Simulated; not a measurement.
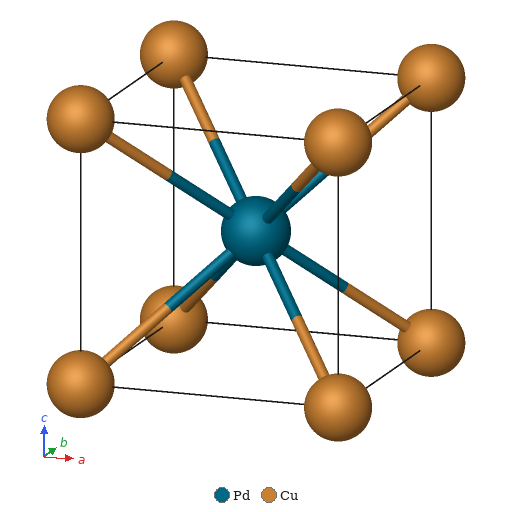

System: CuPd, space group Pm-3m (No. 221). The picture shows the conventional cell.

Starting cell:
```yaml
crystal:
  lattice:
    - [2.98800, 0.00000, 0.00000]
    - [0.00000, 2.98800, 0.00000]
    - [0.00000, 0.00000, 2.98800]
  atoms:
    - { symbol: Pd, position: [0.50000, 0.50000, 0.50000] }
    - { symbol: Cu, position: [0.00000, 0.00000, 0.00000] }
```

Computed with an electronic-structure code: plane-wave DFT, no spin polarisation; energies at scaled volumes of the given cell, shape and fractions fixed, counted from the fit's minimum, third-order Birch-Murnaghan fit. Level: PBE.

- k mesh: 9×9×9
- occupations: Fermi–Dirac
- smearing width: 0.05 eV
- potentials: built-in PAW
- wave cutoff: 420 eV
- density cutoff: 1680 eV

Predict the energy and pressure against volume. The volume takes the values 12.54, 12.81, 13.07, 13.34, 13.61, 13.87, 14.14 Å³/atom.

A third-order Birch–Murnaghan fit gives V0 = 13.70 Å³/atom, B0 = 153 GPa and B′ = 5.3. The energy is 57.01 meV/atom at volume 12.54 Å³/atom and 6.21 meV/atom at 14.14 Å³/atom; the lowest computed point is at volume 13.61 Å³/atom (0.33 meV/atom). The pressure falls from 17.21 GPa at volume 12.54 Å³/atom to −4.42 GPa at 14.14 Å³/atom, and changes sign near 13.71 Å³/atom.

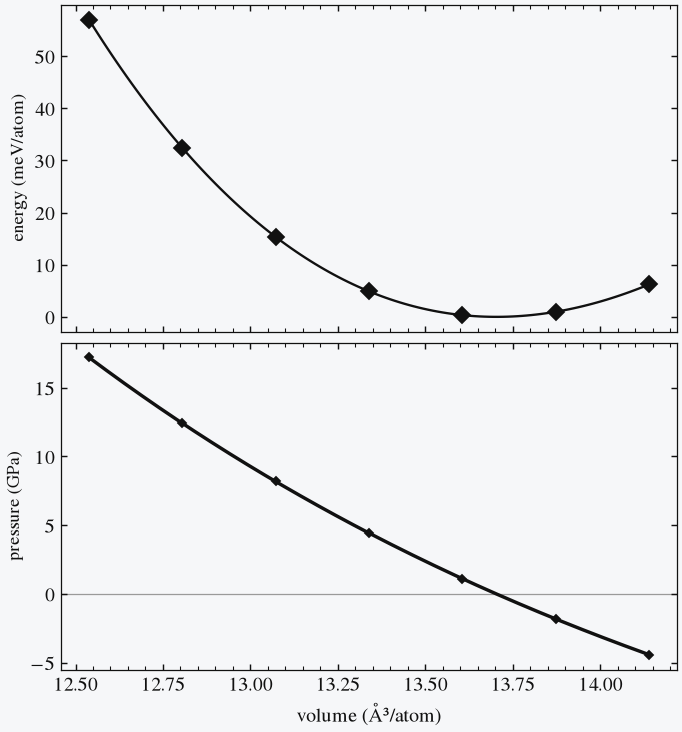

Cost: the PBE equation of state behind this (2 atoms in its input) took 4.4 s of wall time on 2 threads of Arm Neoverse V2. The host was shared, so the time is rough. The program was a development build.
